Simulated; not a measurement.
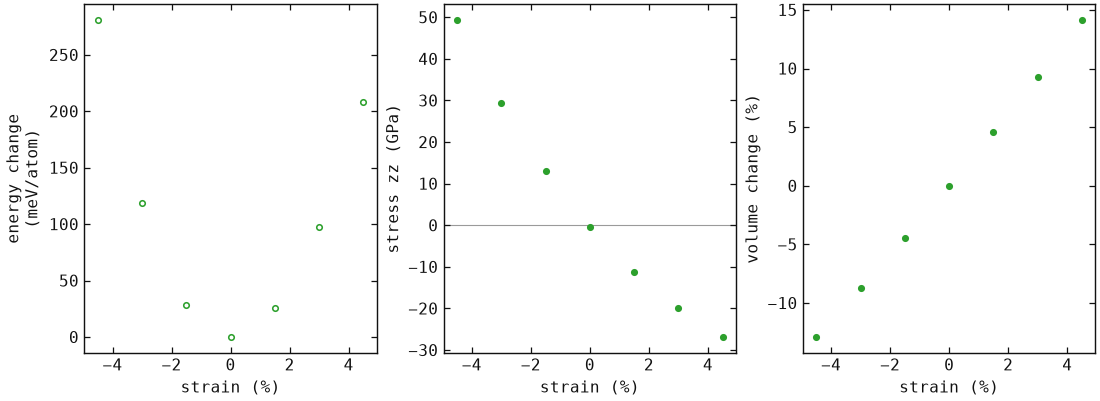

Plotted: energy change, stress zz and volume change against strain for TaRu, space group P4/mmm (No. 123).

The given structure:
```
CELL_PARAMETERS angstrom
3.02346 0.00000 0.00000
0.00000 3.02346 0.00000
0.00000 0.00000 3.38723
ATOMIC_POSITIONS crystal
Ta 0.50000 0.50000 0.50000
Ru 0.00000 0.00000 0.00000
```

Computed with an electronic-structure code: energy, stress and cell of a relaxed crystal along a series of strains, atoms and what the cell freedom names relaxed within the symmetry; stress is positive in compression; plane waves with PAW datasets, Γ-centred k mesh; energies extrapolated to zero smearing. Level: PBEsol, no spin polarisation.

- wave cutoff: 420 eV
- k mesh: 18×18×16
- occupations: Gaussian
- smearing width: 0.1 eV
- strain kind: isotropic
- cell freedom: cell held, all vectors scaled

Question: Is the given structure stable along this path?

Answer: Yes: the energy rises on both sides of the starting structure, which is therefore a minimum along this path.

Question: How does the stress zz vary with strain?

Answer: It falls from 49.29 GPa at strain −4.5 % to −26.86 GPa at 4.5 %, and changes sign near 0.0 %.

Limits of the calculation: given cell holds a small stress on this mesh.

Cost: 7 timed runs behind this (PBEsol single point; inputs of 2 atoms) took 21 to 32 s of wall time each (median 30 s), on one thread of Arm Neoverse N1. Launch command: `dft run input.yaml --threads 1 --pin off --max-ram 1331MiB --backend cpu --events-out ev --progress --plain --runs-dir out`. The hosts were shared, so the times are rough. The program was a development build.
